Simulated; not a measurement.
# Run report: La₂Fe₂Se₂O₃, single-point calculation (part 2 of 2)

Continued. System: La₂Fe₂Se₂O₃ (I4/mmm, 9 atoms in the cell). Method: DFT PBE, scalar-relativistic, plane waves, PAW, spin-polarised; cutoff 420 eV, 6×6×6 k-mesh, Gaussian smearing of 0.1 eV, collinear spins. The structure derives from a Materials Project entry.

Geometry of the input (Å; fractional positions):
```
-2.0677  2.0677  9.5210
2.0677  -2.0677  9.5210
2.0677  2.0677  -9.5210
La 0.3137  0.3137  0.0000
La 0.6863  0.6863  -0.0000
Fe -0.0000  0.5000  0.5000
Fe 0.5000  0.0000  0.5000
Se 0.9021  0.9021  -0.0000
Se 0.0979  0.0979  -0.0000
O  0.5000  0.5000  0.0000
O  0.2500  0.7500  0.5000
O  0.7500  0.2500  0.5000
```

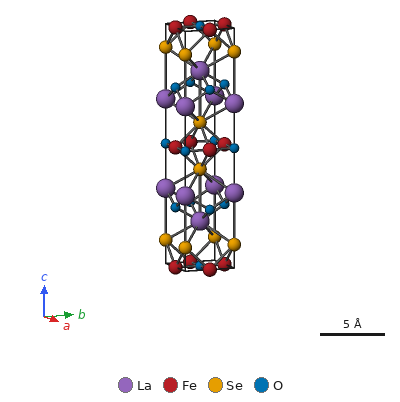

Figure 1. The input geometry (ball-and-stick view of the cell 2 times as large as that of the calculation, set on its symmetry axes, seen slightly off an axis). An atom can appear more than once, as a periodic image.

```
SCF converged after 19 iterations
Magnetization: 8.0000 μB (56.0000 up, 48.0000 down)
Absolute magnetization: 8.0687 μB (∫|ρ↑−ρ↓|, with the PAW one-centre terms)
Spin contamination: 0.0408 ħ² per cell (⟨S²⟩ above its minimum at these occupations)
Per-site moments (μB) at R_I (Å): [(0.015792069200143283, 0.9887128896515875), (0.01579206920014282, 0.9887128896515878), (3.2328668720881635, 0.8529205574999998), (3.232824223277417, 0.8529143493749999), (0.18534746348865894, 1.1481355240726057), (0.18534746348865938, 1.148135524072606), (0.28582416501890967, 0.8529143493749999), (0.013199546948800461, 0.9887128896515875), (0.013199546948800257, 0.9887128896515878)]
Free energy (F): -34111.763890 eV
Harris-Foulkes:  -34111.763890 eV  (|F-HF|=3.08e-9)
Internal energy: -34111.749274 eV  (E = F + TS)
E sigma→0 (E₀):  -34111.756582 eV
Entropy (-TS):   -0.014616 eV (-1.624 meV/atom)
Fermi energy:    11.158596 eV
--- Per-component energies (eV) ---
  E_band       = -1389.577570
  E_kinetic    = 1826.395822
  E_local      = -14073.748750  (includes V_loc(G=0)·N_el)
  E_nonlocal   = -396.323543
  E_hartree    = 6366.239825
  E_xc         = -938.504031
  E_vxc        = -1069.774730  (∫ρ·V_xc dr)
  E_paw        = -17872.581175  (= ΣΔE_a)
  E_vpaw       = -408.610276  (= ΣTr[D̂ρ^β])
  E_aug_tail   = 0.007431  (compensation charges beyond the density's cutoff)
  E_ewald      = -9023.234851
  E_smearing   = -0.014616  (= −TS)
  E_closure    = 0.000000  (closes the sum)
  Σ components = -34111.763890   (vs F -34111.763890, Δ=0.00e0)
--- Forces (eV/Å), atoms counted from 1 ---
  atom   1  La    -0.00000000     0.00000000    -0.01406074
  atom   2  La     0.00000000     0.00000000     0.01406074
  atom   3  Fe     0.00000000     0.00000000    -0.00000000
  atom   4  Fe     0.00000000     0.00000000    -0.00000000
  atom   5  Se    -0.00000000     0.00000000     0.40193161
  atom   6  Se     0.00000000     0.00000000    -0.40193161
  atom   7  O      0.00000000     0.00000000    -0.00000000
  atom   8  O      0.00000000     0.00000000    -0.00010420
  atom   9  O     -0.00000000     0.00000000     0.00010420
  max |Σ_I F_I| component: 5.10e-28 eV/Å
--- Stress (GPa, compression-positive) ---
       -4.038597      -0.000000       0.000000
       -0.000000      -4.039314      -0.000000
        0.000000      -0.000000      -2.137679
  P = ⅓ Tr σ = -3.4052 GPa (-34.052 kbar)
--- Band table (eV; the first three rows and the last of 92) ---
  k-point 0 ↑: bands = ["-78.3073", "-78.3008", "-44.6740", "-44.6740", "-44.4105", "-44.4032", "-43.9713", "-43.9713", "-36.1741", "-36.1741", "-36.1731", "-36.1730", "-36.1713", "-36.1713", "-36.1713", "-36.1713", "-36.1679", "-36.1674", "-20.9732", "-20.7834", "-7.9169", "-7.7904", "-6.5880", "-4.8166", "-4.8166", "-4.5326", "-4.3709", "-4.3709", "-3.3528", "-1.7422", "-1.4917", "5.9049", "6.1696", "6.1696", "6.2528", "6.7908", "6.7909", "6.8896", "7.2094", "7.2094", "7.2217", "7.2840", "7.9709", "7.9709", "8.0732", "8.1396", "8.1396", "8.1484", "8.8110", "9.0320", "9.4876", "9.5359", "9.5360", "9.7755", "10.3728", "10.3729", "12.8916", "13.2237", "13.3160", "13.7223", "13.9779", "13.9779", "13.9786", "13.9944", "13.9944", "13.9976", "14.0370", "14.1179"]
  k-point 1 ↑: bands = ["-78.3065", "-78.3016", "-44.6802", "-44.6677", "-44.4095", "-44.4041", "-43.9773", "-43.9659", "-36.1741", "-36.1741", "-36.1730", "-36.1730", "-36.1713", "-36.1713", "-36.1713", "-36.1713", "-36.1678", "-36.1674", "-20.9309", "-20.7876", "-7.9334", "-7.7721", "-7.2142", "-4.9713", "-4.5962", "-4.4500", "-4.4060", "-4.0674", "-3.0154", "-1.7549", "-1.4341", "5.4346", "5.4935", "6.1626", "6.1742", "6.5959", "6.8730", "6.9702", "7.1172", "7.3138", "7.3813", "7.5809", "7.6055", "7.9355", "8.0000", "8.1582", "8.3872", "8.4883", "8.6649", "8.9094", "9.1866", "9.3499", "9.7166", "9.8635", "10.1140", "10.4223", "13.5170", "13.6481", "13.7313", "13.8298", "13.8956", "13.9540", "13.9608", "13.9818", "14.0040", "14.0204", "14.0290", "14.1473"]
  k-point 2 ↑: bands = ["-78.3049", "-78.3033", "-44.6927", "-44.6554", "-44.4077", "-44.4059", "-43.9891", "-43.9550", "-36.1741", "-36.1741", "-36.1729", "-36.1728", "-36.1714", "-36.1714", "-36.1713", "-36.1713", "-36.1678", "-36.1674", "-20.8449", "-20.7966", "-8.1180", "-7.9448", "-7.5938", "-4.9550", "-4.7212", "-4.6039", "-4.4773", "-3.1054", "-2.8315", "-1.5809", "-1.3528", "4.4419", "4.5325", "5.6924", "6.4452", "6.7447", "6.7474", "6.8120", "6.9888", "7.1887", "7.6052", "7.8167", "7.8213", "8.0213", "8.0651", "8.1422", "8.2802", "8.5085", "8.6719", "8.7990", "9.1756", "9.2324", "9.4135", "10.3687", "10.5458", "10.6391", "13.4197", "13.7779", "13.7920", "13.8762", "13.9135", "13.9363", "13.9966", "14.0405", "14.0777", "14.1281", "14.1642", "14.1818"]
  k-point 45 ↓: bands = ["-74.3376", "-74.3300", "-40.5344", "-40.5255", "-40.4981", "-40.4981", "-40.3851", "-40.3851", "-36.1424", "-36.1424", "-36.1417", "-36.1415", "-36.1386", "-36.1386", "-36.1385", "-36.1385", "-36.1348", "-36.1344", "-20.9578", "-20.7681", "-7.8113", "-7.3708", "-6.5673", "-4.7972", "-4.7972", "-4.4987", "-4.3509", "-4.3509", "-3.3076", "-1.6115", "-1.2292", "5.8612", "6.5639", "6.5639", "6.9198", "7.1472", "7.1473", "7.5082", "7.6370", "8.0248", "8.0249", "8.9578", "8.9578", "9.2842", "9.5407", "9.5408", "9.9987", "10.5053", "10.9112", "11.7120", "11.7121", "11.9960", "12.4841", "12.6299", "12.6300", "12.6705", "13.2038", "13.4022", "13.7345", "13.9473", "13.9923", "13.9923", "14.0036", "14.0036", "14.0313", "14.0611", "14.0977", "14.0977"]
--- Löwdin populations: 9 sites ---
  site symbol       q [e]    m [muB]
     0     La     10.2024     0.0566
     1     La     10.2024     0.0566
     2     Fe     15.0229     3.4598
     3     Fe     15.0229     3.4597
     4     Se     16.6032     0.2843
     5     Se     16.6032     0.2843
     6      O      6.9472     0.3864
     7      O      6.5135     0.0131
     8      O      6.5135     0.0131
  spilling = 0.003546 (of n_electrons = 104.000000)
```

File populations.tsv:
```
# site	symbol	l	j	q_up	q_dn
# orbitals = lowdin
# n_electrons = 104.000000
# spilling = 0.003546
# projection_atom_La: [Kr 4d10] 4f0 5s2 5p6 5d1 6s2
0	La	0_5S	-	0.972355	0.972045
0	La	0_6S	-	0.190735	0.183003
0	La	1_5P	-	2.974627	2.972122
0	La	2_5D	-	0.838279	0.803175
0	La	3_4F	-	0.153510	0.142559
1	La	0_5S	-	0.972355	0.972045
1	La	0_6S	-	0.190735	0.183003
1	La	1_5P	-	2.974627	2.972122
1	La	2_5D	-	0.838279	0.803175
1	La	3_4F	-	0.153510	0.142559
2	Fe	0_3S	-	0.996558	0.996822
2	Fe	0_4S	-	0.288476	0.260974
2	Fe	1_3P	-	2.999230	2.998889
2	Fe	2_3D	-	4.957048	1.524862
3	Fe	0_3S	-	0.996558	0.996822
3	Fe	0_4S	-	0.288477	0.260974
3	Fe	1_3P	-	2.999230	2.998889
3	Fe	2_3D	-	4.957047	1.524904
4	Se	0_4S	-	0.915958	0.896985
4	Se	1_4P	-	2.527914	2.262553
4	Se	2_3D	-	4.999924	4.999912
5	Se	0_4S	-	0.915958	0.896985
5	Se	1_4P	-	2.527914	2.262553
5	Se	2_3D	-	4.999924	4.999912
6	O	0_2S	-	0.940878	0.904135
6	O	1_2P	-	2.725910	2.376255
7	O	0_2S	-	0.847501	0.846451
7	O	1_2P	-	2.415818	2.403728
8	O	0_2S	-	0.847501	0.846451
8	O	1_2P	-	2.415818	2.403728
```

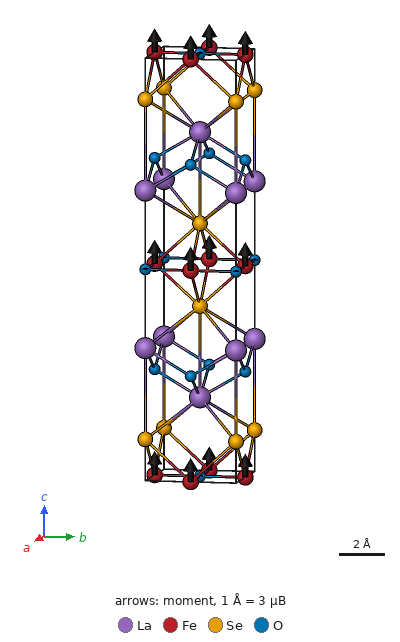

Figure 2. Magnetic moments of the sites as black arrows (ball-and-stick view of the cell 2 times as large as that of the calculation, set on its symmetry axes, seen slightly off an axis); small moments hardly show. The run is collinear, so the axis drawn is arbitrary. Site moments: Fe3, Fe4 (3.23 μB); O7 (0.29 μB); Se5, Se6 (0.19 μB). They are counted near the atoms and needn't add up to the moment of the cell. Atoms are counted from 1 in the order of the input.

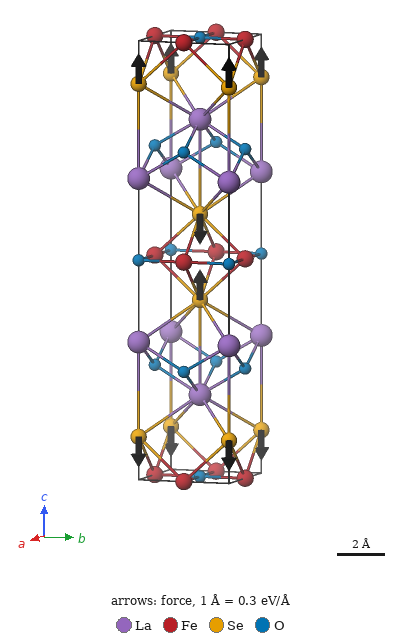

Figure 3. Forces on the atoms as black arrows (ball-and-stick view of the cell 2 times as large as that of the calculation, set on its symmetry axes, seen slightly off an axis); the smallest are left out. The largest act on Se5, Se6 (0.40 eV/Å). Atoms are counted from 1 in the order of the input and aren't labelled in the picture. The geometry is not a stationary point of this energy.

Cost: a run of the PBE single point behind this (9 atoms in its input) took 16 s on 8 threads of Intel Xeon Platinum 8259CL (Skylake/Cascade Lake), with a peak memory of 1.5 GiB. The command was `dft run input.yaml --threads 8 --pin off --max-ram 14336MiB --backend cpu --events-out ev --progress --plain --runs-dir out`. The host was shared with other jobs. The program was a development build.
